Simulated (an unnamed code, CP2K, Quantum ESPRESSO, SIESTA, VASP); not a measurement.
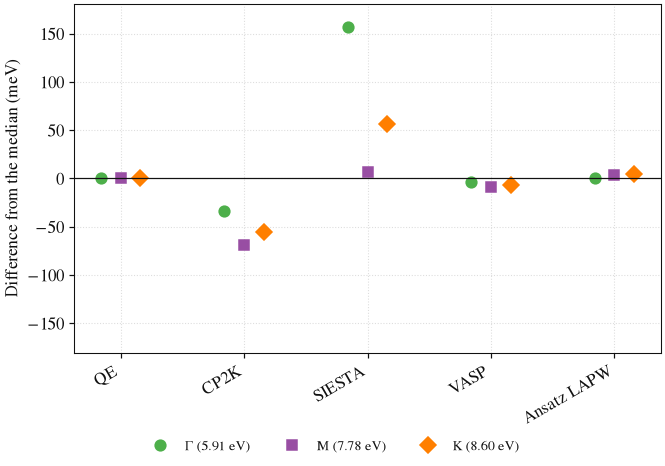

Direct gap at each named k point, for SiO2, space group P6_422, 9 atoms in the cell; a = 5.061 Å, c = 5.541 Å (hexagonal axes). Five programs ran PBE (no spin polarisation, no spin-orbit coupling) on the same cell and 6×6×5 k mesh. The plot shows each result less the median of the plane-wave and all-electron runs, which the legend gives. The cell is at 5 GPa in Quantum ESPRESSO. The smallest gap over all k points computed is less than these values: 5.72 eV in Quantum ESPRESSO, from the valence top at (0, 0, 0.4) in reduced coordinates to the conduction bottom at Γ.

How well do the programs agree?

The plane-wave and all-electron programs (Quantum ESPRESSO, unnamed-code LAPW and VASP) agree within 13 meV at these points. SIESTA departs by up to +157 meV (at Γ) and CP2K departs by up to −69 meV (at M).

```csv
program,kind,valence electrons,Γ (eV),M (eV),K (eV)
Quantum ESPRESSO,plane waves,48,5.915,7.784,8.598
CP2K,local basis,48,5.881,7.715,8.543
SIESTA,local basis,48,6.072,7.791,8.654
VASP,plane waves,48,5.911,7.775,8.591
unnamed-code LAPW,all-electron,–,5.915,7.788,8.603
```

Settings. SSSP 1.3 efficiency PBE, 748 eV cutoff, Fermi-Dirac smearing of 0.05 eV (Quantum ESPRESSO). POTENTIAL_UZH Si GTH-PBE-q4, O GTH-PBE-q6; TZVP-MOLOPT-PBE-GTH basis, Fermi-Dirac smearing of 0.05 eV (CP2K 2026.2). PseudoDojo 0.4 standard (PBE files), DZP (energy shift 0.003 Ry) basis, Fermi-Dirac smearing of 0.05 eV (SIESTA 5.4.2). VASP PAW PBE potentials, release 64 (Si, O), 520 eV cutoff, Fermi-Dirac smearing of 0.05 eV (VASP 6.6.1). all-electron LAPW, Fermi-Dirac smearing of 0.05 eV (unnamed code).

LDA, GGA and most meta-GGA functionals understate gaps. The usual form of SiO2 is α-quartz. SIESTA and CP2K: the basis of atomic orbitals isn't converged, which shifts gaps and empty levels.

Time and hardware:

- Quantum ESPRESSO: 1 thread of an AMD EPYC 7571, started by `OMP_NUM_THREADS=1 pw.x -in pw.in > pw.out`.
- unnamed code: 82 s of wall time on 8 threads of an AMD EPYC (Zen 3), started by `dft run input.yaml --threads 8 --pin off --max-ram 24576MiB --backend cpu --events-out ev --progress --plain --runs-dir out`.
- VASP: 1 core of an Intel Xeon 6975P-C (Granite Rapids), started by `mpirun -np 1 vasp_std > vasp.out`.
- SIESTA: 1 thread of an Arm Neoverse V2, started by `siesta < SiO2.fdf > SiO2.out 2>&1`.
- CP2K: 2 cores (one MPI rank each) of an Arm Neoverse V1, started by `OMP_NUM_THREADS=1 mpirun -n 2 cp2k.psmp -i sio2_scf.inp -o sio2_scf.out`.

Each run was timed once on a shared host, so it is rough. A run may also have computed things that aren't shown. The unnamed code was a development build. Quantum ESPRESSO was version 7.5.
